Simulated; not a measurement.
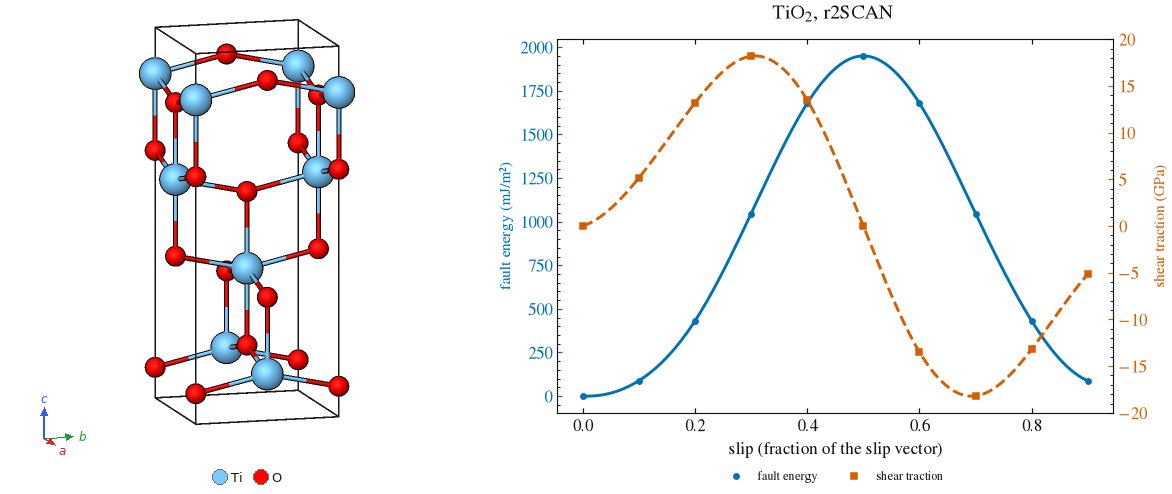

The plot gives the computed fault energy and shear traction against slip for TiO₂, space group I4_1/amd (No. 141). The cell is drawn beside the plot.

Starting cell:
```xyz
12
Lattice="-3.7779 0.0000 0.0000 0.0000 -3.7779 0.0000 0.0000 0.0000 9.5828" Properties=species:S:1:pos:R:3 pbc="T T T"
Ti    0.0000    0.0000    8.3849
Ti   -1.8890   -1.8890    3.5935
Ti   -1.8890    0.0000    5.9892
Ti    0.0000   -1.8890    1.1978
O    -1.8890   -1.8890    5.5801
O    -3.7779   -3.7779    0.7887
O    -1.8890    0.0000    7.9758
O     0.0000   -1.8890    3.1844
O    -1.8890    0.0000    4.0027
O     0.0000   -1.8890    8.7941
O     0.0000    0.0000    6.3984
O    -1.8890   -1.8890    1.6070
```

How it was computed, with an electronic-structure code: rigid slide of a crystal across a plane by tilting cell vector c, one fault a cell, unrelaxed, by plane-wave density functional theory with PAW datasets, free energies less that of the undisturbed cell; scalar-relativistic. Level: r2SCAN, no spin polarisation.

```csv
setting,value
wave cutoff,500 eV
k mesh,6×6×3
occupations,Gaussian
smearing width,0.05 eV
k shift,"(0, 0, 0) (mesh steps)"
start,relaxed
height of the cut,0 (fraction of cell vector c)
slip vector,"(1, 0) (multiples of cell vectors a and b)"
```

The points at slip 0.6, 0.7, 0.8 and 0.9 follow from computed ones by symmetry.

How high is the barrier to slip, and is there a metastable fault?

Answer. The highest fault energy among the points, a lower bound to the barrier to rigid slip along this vector, is 1950 mJ/m² at slip 0.5; no local minimum, hence no metastable fault, shows among the points.

What does the shear traction do across the range?

Answer. It goes from 0.00 GPa at slip 0.0 to −5.14 GPa at 0.9, not monotonically, with a high of 18.19 GPa at 0.3 and a low of −18.19 GPa at 0.7.

What does the calculation give for the spacing at cut?

Answer. 1.58 Å.

Keep in mind: odd k mesh can miss points on the zone edge.

Time and hardware: 6 of the runs behind this (r2SCAN single point; inputs of 12 atoms) needed 7.4 to 13 s of wall time each (median 11 s), on 2 threads of Intel Xeon 6975P-C (Granite Rapids). Launch command: `dft run input.yaml --threads 2 --pin off --max-ram 5120MiB --backend cpu --events-out ev --progress --plain --runs-dir out`. The hosts were shared, so the times are rough. The program was a development build.
